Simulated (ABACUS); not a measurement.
Single-point calculation at one volume of an equation of state, with input and output: NbAl3 (part 2 of 2)

The same run, continued: NbAl3 (4 atoms in the cell); Kohn-Sham DFT of a periodic cell, PBE, PseudoDojo NC SR 0.4.1 PBE standard, no spin polarisation (ABACUS 3.10.1); cutoff 1115.67 eV, 10×10×10 k-mesh, fermi-dirac of 0.05 eV. The structure derives from a Materials Project entry. It belongs to a series of runs on one base structure; here: volume scaled by 0.94.

Geometry of the input (Å; fractional positions):
```
-1.8778  1.8778  4.2048
1.8778  -1.8778  4.2048
1.8778  1.8778  -4.2048
Nb 0.0000  0.0000  0.0000
Al 0.2500  0.7500  0.5000
Al 0.7500  0.2500  0.5000
Al 0.5000  0.5000  0.0000
```

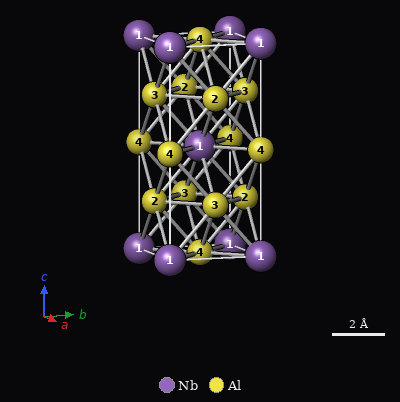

**Figure 1.** The input geometry (ball-and-stick view of the cell 2 times as large as that of the calculation, set on its symmetry axes, seen slightly off an axis; atoms are numbered from 1 in the order of the input).

**The program's output, continued**
```
 PW ALGORITHM --------------- ION=   1  ELEC=   1--------------------------------
 Notice: Threshold on eigenvalues was too large.
 hsover_error=0.22 > DRHO=0.187464
 Origin diag ethr = 0.01
 New diag ethr = 0.000852109

 Density error is 0.188660026229
                          Error Threshold = 0.000852108661495
----------------------------------------------------------
     Energy           Rydberg                 eV
----------------------------------------------------------
 E_KohnSham     -138.5233775084      -1884.7072403190
 E_Harris       -142.0876640969      -1933.2018472277
 E_Fermi        0.9402080781         12.7921871676
----------------------------------------------------------

 PW ALGORITHM --------------- ION=   1  ELEC=   2--------------------------------

 Density error is 0.245593605208
                          Error Threshold = 0.000857545573766
----------------------------------------------------------
     Energy           Rydberg                 eV
----------------------------------------------------------
 E_KohnSham     -138.5398870868      -1884.9318646572
 E_Harris       -134.2192286815      -1826.1462912336
 E_Fermi        0.8515110404         11.5854020596
----------------------------------------------------------

 PW ALGORITHM --------------- ION=   1  ELEC=   3--------------------------------

 Density error is 0.00781206469346
                          Error Threshold = 0.000857545573766
----------------------------------------------------------
     Energy           Rydberg                 eV
----------------------------------------------------------
 E_KohnSham     -138.5898491158      -1885.6116329352
 E_Harris       -139.2805884039      -1895.0096230862
 E_Fermi        0.9096420097         12.3763144726
----------------------------------------------------------

 PW ALGORITHM --------------- ION=   1  ELEC=   4--------------------------------

 Density error is 9.54077393693e-05
                          Error Threshold = 3.55093849703e-05
----------------------------------------------------------
     Energy           Rydberg                 eV
----------------------------------------------------------
 E_KohnSham     -138.5912825181      -1885.6311353746
 E_Harris       -138.6731830448      -1886.7454492068
 E_Fermi        0.9018555531         12.2703742945
----------------------------------------------------------

 PW ALGORITHM --------------- ION=   1  ELEC=   5--------------------------------

 Density error is 1.54581401121e-05
                          Error Threshold = 4.33671542588e-07
----------------------------------------------------------
     Energy           Rydberg                 eV
----------------------------------------------------------
 E_KohnSham     -138.5913450857      -1885.6319866500
 E_Harris       -138.5568078094      -1885.1620828992
 E_Fermi        0.9009699218         12.2583246629
----------------------------------------------------------

 PW ALGORITHM --------------- ION=   1  ELEC=   6--------------------------------

 Density error is 5.86136985338e-07
                          Error Threshold = 7.02642732368e-08
----------------------------------------------------------
     Energy           Rydberg                 eV
----------------------------------------------------------
 E_KohnSham     -138.5913485472      -1885.6320337463
 E_Harris       -138.5978893589      -1885.7210260543
 E_Fermi        0.9014356499         12.2646612191
----------------------------------------------------------

 PW ALGORITHM --------------- ION=   1  ELEC=   7--------------------------------

 Density error is 8.48414104447e-08
                          Error Threshold = 2.66425902426e-09
----------------------------------------------------------
     Energy           Rydberg                 eV
----------------------------------------------------------
 E_KohnSham     -138.5913486298      -1885.6320348704
 E_Harris       -138.5939739163      -1885.6677537252
 E_Fermi        0.9013808130         12.2639151252
----------------------------------------------------------

 PW ALGORITHM --------------- ION=   1  ELEC=   8--------------------------------

 Density error is 2.06958519843e-09
                          Error Threshold = 3.85642774749e-10
----------------------------------------------------------
     Energy           Rydberg                 eV
----------------------------------------------------------
 E_KohnSham     -138.5913486516      -1885.6320351667
 E_KS(sigma->0) -138.5912128706      -1885.6301877713
 E_Harris       -138.5909416642      -1885.6264978184
 E_band         -5.6155979033        -76.4041291623
 E_one_elec     -35.8469308731       -487.7225156861
 E_Hartree      28.4840035616        387.5447502905
 E_xc           -32.9936416531       -448.9015242520
 E_Ewald        -98.2345081251       -1336.5490507282
 E_entropy(-TS) -0.0002715620        -0.0036947909
 E_descf        0.0000000000         0.0000000000
 E_exx          0.0000000000         0.0000000000
 E_Fermi        0.9013512864         12.2635133951
----------------------------------------------------------

 charge density convergence is achieved
 final etot is -1885.6320352 eV
 EFERMI = 12.263513395 eV

 STATE ENERGY(eV) AND OCCUPATIONS    NSPIN == 1
 1/26 kpoint (Cartesian) = 0.0000 0.0000 0.0000 (5015 pws)
       1       -42.0964     0.00200000
       2       -18.3103     0.00200000
       3       -18.3103     0.00200000
       4       -18.1647     0.00200000
       5        1.49715     0.00200000
       6        8.33692     0.00200000
       7        9.34021     0.00200000
       8        9.38458     0.00200000
       9        10.0535     0.00200000
      10        10.0535     0.00200000
      11        12.3325    0.000402102
      12        14.0303    9.00981e-19
      13        14.0303    9.00981e-19
      14        14.4946    8.35427e-23
      15        14.5569    2.40463e-23

 2/26 kpoint (Cartesian) = 0.026626 0.0000 -0.011891 (5029 pws)
       1       -42.0960      0.0160000
       2       -18.3191      0.0160000
       3       -18.3098      0.0160000
       4       -18.1644      0.0160000
       5        1.63656      0.0160000
       6        8.12603      0.0160000
       7        9.14387      0.0160000
       8        9.37125      0.0160000
       9        10.1434      0.0160000
      10        10.2326      0.0160000
      11        11.8987      0.0159891
      12        13.6231    2.48172e-14
      13        14.3251    1.98464e-20
      14        14.5722    1.41715e-22
      15        14.9542    6.80260e-26

 3/26 kpoint (Cartesian) = 0.053252 0.0000 -0.023782 (5027 pws)
       1       -42.0950      0.0160000
       2       -18.3418      0.0160000
       3       -18.3082      0.0160000
       4       -18.1635      0.0160000
       5        2.04702      0.0160000
       6        7.56553      0.0160000
       7        8.65425      0.0160000
       8        9.37708      0.0160000
       9        10.3673      0.0160000
      10        10.6217      0.0160000
      11        11.2863      0.0160000
      12        12.9894    7.93279e-09
      13        14.1418    7.76110e-19
      14        15.3115    5.36594e-29
      15        15.9366    1.99369e-34

 4/26 kpoint (Cartesian) = 0.079879 0.0000 -0.035673 (5039 pws)
       1       -42.0937      0.0160000
       2       -18.3697      0.0160000
       3       -18.3063      0.0160000
       4       -18.1623      0.0160000
       5        2.70574      0.0160000
       6        6.72333      0.0160000
       7        8.16638      0.0160000
       8        9.33330      0.0160000
       9        10.3802      0.0160000
      10        10.8791      0.0160000
      11        11.1845      0.0160000
      12        12.9611    1.39592e-08
      13        14.2642    6.69926e-20
      14        15.2002    4.97269e-28
      15        16.3712    3.35179e-38

 5/26 kpoint (Cartesian) = 0.10650 0.0000 -0.047564 (5020 pws)
       1       -42.0926      0.0160000
       2       -18.3921      0.0160000
       3       -18.3048      0.0160000
       4       -18.1614      0.0160000
       5        3.57485      0.0160000
       6        5.68888      0.0160000
       7        7.81620      0.0160000
       8        9.27573      0.0160000
       9        10.1324      0.0160000
      10        10.9272      0.0160000
      11        11.6240      0.0160000
      12        13.5082    2.47112e-13
      13        14.5490    2.25351e-22
      14        14.7586    3.40146e-24
      15        15.8635    8.60186e-34

 6/26 kpoint (Cartesian) = 0.13313 0.26626 0.059456 (5010 pws)
       1       -42.0922     0.00800000
       2       -18.4007     0.00800000
       3       -18.3042     0.00800000
       4       -18.1610     0.00800000
       5        4.59126     0.00800000
       6        4.60440     0.00800000
       7        7.68938     0.00800000
       8        9.25600     0.00800000
       9        10.0295     0.00800000
      10        10.9186     0.00800000
      11        11.9079     0.00799349
      12        13.9873    8.52358e-18
      13        14.1704    2.18708e-19
      14        15.1683    4.69910e-28
      15        15.3229    2.13691e-29

[... levels at 20 further k points ...]

------------------------------------------------------------------------------------------
 TOTAL-FORCE (eV/Angstrom)
------------------------------------------------------------------------------------------
                       Nb1         0.0000000000         0.0000000000         0.0000000000
                       Al1         0.0000000000         0.0000000000         0.0000000000
                       Al2         0.0000000000         0.0000000000         0.0000000000
                       Al3         0.0000000000         0.0000000000         0.0000000000
------------------------------------------------------------------------------------------

----------------------------------------------------------------
 TOTAL-STRESS (KBAR)
----------------------------------------------------------------
       112.7155072882         0.0000000000         0.0000000000
         0.0000000000       112.7155072882        -0.0000000000
         0.0000000000         0.0000000000       109.2895454926
----------------------------------------------------------------
 TOTAL-PRESSURE: 111.573520 KBAR

 --------------------------------------------
 !FINAL_ETOT_IS -1885.6320351666813622 eV
 --------------------------------------------
```

**Standard output**
```
ABACUS 4,Local thread limit: 96
v3.10.1

               Atomic-orbital Based Ab-initio Computation at UStc

%%%%%%%%%%%%%%%%%%%%%%%%%%%%%%%%%%%%%%%%%%%%%%%%%%%%%%%%%%%%%%%%%%%%%%%%%%%%%%%%%%%%%%%%%%%%%%%%%%%%%%%%%
 Warning: the number of valence electrons in pseudopotential > 5 for Nb: [Kr] 4d4 5s1
 Pseudopotentials with additional electrons can yield (more) accurate outcomes, but may be less efficient.
 If you're confident that your chosen pseudopotential is appropriate, you can safely ignore this warning.
%%%%%%%%%%%%%%%%%%%%%%%%%%%%%%%%%%%%%%%%%%%%%%%%%%%%%%%%%%%%%%%%%%%%%%%%%%%%%%%%%%%%%%%%%%%%%%%%%%%%%%%%%

 UNIFORM GRID DIM        : 60 * 60 * 60
 UNIFORM GRID DIM(BIG)   : 60 * 60 * 60
 ---------------------------------------------------------
 Self-consistent calculations for electrons
 ---------------------------------------------------------
 SPIN    KPOINTS         PROCESSORS  THREADS
 1       102             4           4
 ---------------------------------------------------------
 Use plane wave basis
 ---------------------------------------------------------
 ELEMENT NATOM       XC
 Nb      1
 Al      3
 ---------------------------------------------------------
 Initial plane wave basis and FFT box
 ---------------------------------------------------------
 -------------------------------------------
 SELF-CONSISTENT :
 -------------------------------------------
 START CHARGE      : atomic
 ITER       ETOT/eV          EDIFF/eV         DRHO     TIME/s
 DA1     -1.88470724e+03   0.00000000e+00   1.8866e-01  11.97
 DA2     -1.88493186e+03  -2.24624338e-01   2.4559e-01   6.70
 DA3     -1.88561163e+03  -6.79768278e-01   7.8121e-03   5.59
 DA4     -1.88563114e+03  -1.95024394e-02   9.5408e-05   6.09
 DA5     -1.88563199e+03  -8.51275405e-04   1.5458e-05   7.95
 DA6     -1.88563203e+03  -4.70963278e-05   5.8614e-07   6.42
 DA7     -1.88563203e+03  -1.12409008e-06   8.4841e-08   5.96
 DA8     -1.88563204e+03  -2.96253748e-07   2.0696e-09   6.03
----------------------------------------------------------------
 TOTAL-STRESS (KBAR)
----------------------------------------------------------------
       112.7155072882         0.0000000000         0.0000000000
         0.0000000000       112.7155072882        -0.0000000000
         0.0000000000         0.0000000000       109.2895454926
----------------------------------------------------------------
 TOTAL-PRESSURE: 111.573520 KBAR
```
